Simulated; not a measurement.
System: ScHO₂, space group P1 (No. 1).

The given structure:
```
CELL_PARAMETERS angstrom
3.40191 0.00000 0.00000
0.60276 3.81033 0.00000
1.04411 0.34345 7.08719
ATOMIC_POSITIONS crystal
Sc 0.43456 0.80680 0.30637
Sc 0.58882 0.18785 0.68356
O 0.95756 0.84786 0.16332
O 0.05860 0.15934 0.84116
O 0.70577 0.70492 0.57230
O 0.28446 0.29203 0.43124
H 0.01992 0.03081 0.97563
H 0.02857 0.47248 0.48693
```

How it was computed, with an electronic-structure code: plane-wave DFT, no spin polarisation; energies at scaled volumes of the given cell, shape and fractions fixed, counted from the fit's minimum, third-order Birch-Murnaghan fit. Level: PBE.

k mesh 8×7×4; occupations Fermi–Dirac; smearing width 0.05 eV; potentials built-in PAW; wave cutoff 420 eV; density cutoff 1680 eV.

What does the calculation give for the energy and pressure against volume? The volume takes the values 10.79, 11.02, 11.25, 11.48, 11.71, 11.94, 12.17 Å³/atom.

A third-order Birch–Murnaghan fit gives V0 = 11.49 Å³/atom, B0 = 132 GPa and B′ = 4.0. The energy is 19.61 meV/atom at volume 10.79 Å³/atom and 14.99 meV/atom at 12.17 Å³/atom; the lowest computed point is at volume 11.48 Å³/atom (0.02 meV/atom), in a single well. The pressure falls from 9.45 GPa at volume 10.79 Å³/atom to −6.76 GPa at 12.17 Å³/atom, and changes sign near 11.50 Å³/atom.

```json
{"volume (Å³/atom)": "10.79", "energy (meV/atom)": "19.61", "pressure (GPa)": "9.45"}
{"volume (Å³/atom)": "11.02", "energy (meV/atom)": "8.57", "pressure (GPa)": "6.03"}
{"volume (Å³/atom)": "11.25", "energy (meV/atom)": "2.17", "pressure (GPa)": "2.93"}
{"volume (Å³/atom)": "11.48", "energy (meV/atom)": "0.02", "pressure (GPa)": "0.14"}
{"volume (Å³/atom)": "11.71", "energy (meV/atom)": "1.64", "pressure (GPa)": "-2.40"}
{"volume (Å³/atom)": "11.94", "energy (meV/atom)": "6.75", "pressure (GPa)": "-4.68"}
{"volume (Å³/atom)": "12.17", "energy (meV/atom)": "14.99", "pressure (GPa)": "-6.76"}
```

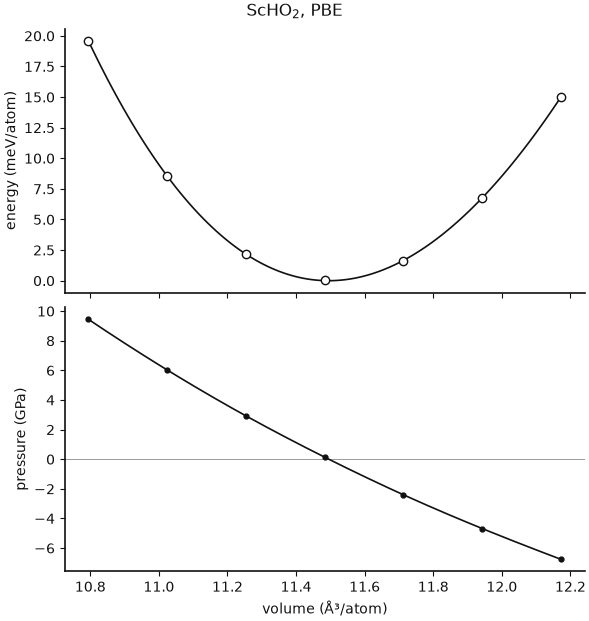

Caveats: the atomic fractions, and in a volume scan the shape, are frozen while scaling, which makes layered, chain and framework solids too stiff.

Cost: the PBE equation of state behind this (8 atoms in its input) took 50 s of wall time on 4 threads of Arm Neoverse V2. The host was shared, and the program was a development build.
